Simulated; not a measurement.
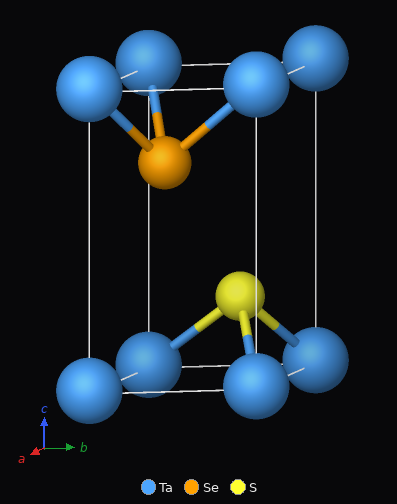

We look at a ball-and-stick model of the crystal slightly off an axis. The box is the conventional unit cell; atoms on or close to its faces, edges and corners are drawn wherever they repeat. Cell: a = 3.38 Å, b = 3.38 Å, c = 6.10 Å, α = 90.00°, β = 90.00°, γ = 120.00°.

Provenance: a structure listed in the Materials Project. Earlier steps of the study may have refined or changed the cell and positions. It was run through an electronic-structure code as a DFT input.

### Caption:

The solid is TaSeS. The structure has P3m1 (No. 156) symmetry and a primitive hexagonal lattice. In the cell are 1 Ta, 1 Se, 1 S, which makes 1 formula unit. The Ta atoms are each bonded to three Se and three S in a distorted octahedral arrangement (about 2.6 Å to Se, 2.5 Å to S). The coordination shell of Se holds three Ta in a trigonal pyramidal arrangement at about 2.6 Å. About every S there are three Ta in a trigonal pyramidal arrangement at about 2.5 Å. Some metal-metal contacts may not be counted. The contacts within bonding distance build TaSeS layers parallel to (001).

Computed with DFT PBEsol, scalar-relativistic, plane waves, PAW. Settings: a kinetic-energy cutoff of 420 eV, 12×12×8 k-mesh, Gaussian smearing of 0.1 eV, no spin polarisation.

### Is the electronic structure metallic or gapped?

No gap: in this calculation bands cross the Fermi level.

### Give the Bader charge of each element.

Ta +1.65 e; Se -0.72 e; S -0.92 e.

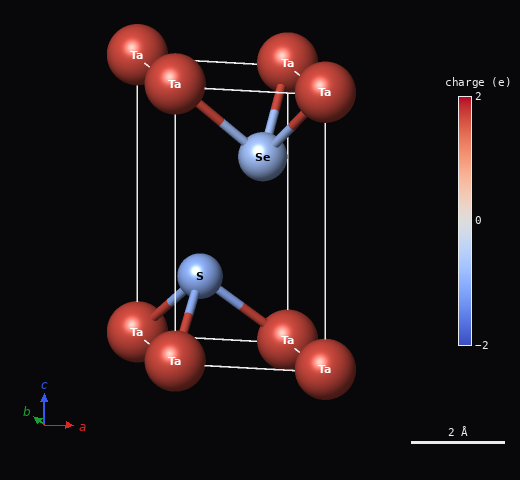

The atoms coloured by those charges. The run's cell of 3 atoms is drawn.

### Is this the optimised geometry for these settings?

Yes. All forces vanish to within 0.01 eV/Å. The pressure is 0.0 GPa, close to zero.

Time and hardware: the PBEsol single point behind this (3 atoms in its input) took 3.5 min of wall time on one thread of Intel Xeon at 2.5 GHz (Skylake/Cascade Lake), with a peak memory of 0.62 GiB. Command: `dft run input.yaml --threads 1 --pin off --max-ram 2560MiB --backend cpu --events-out ev --progress --plain --runs-dir out`. The host was shared, so the time is rough. The program was a development build.
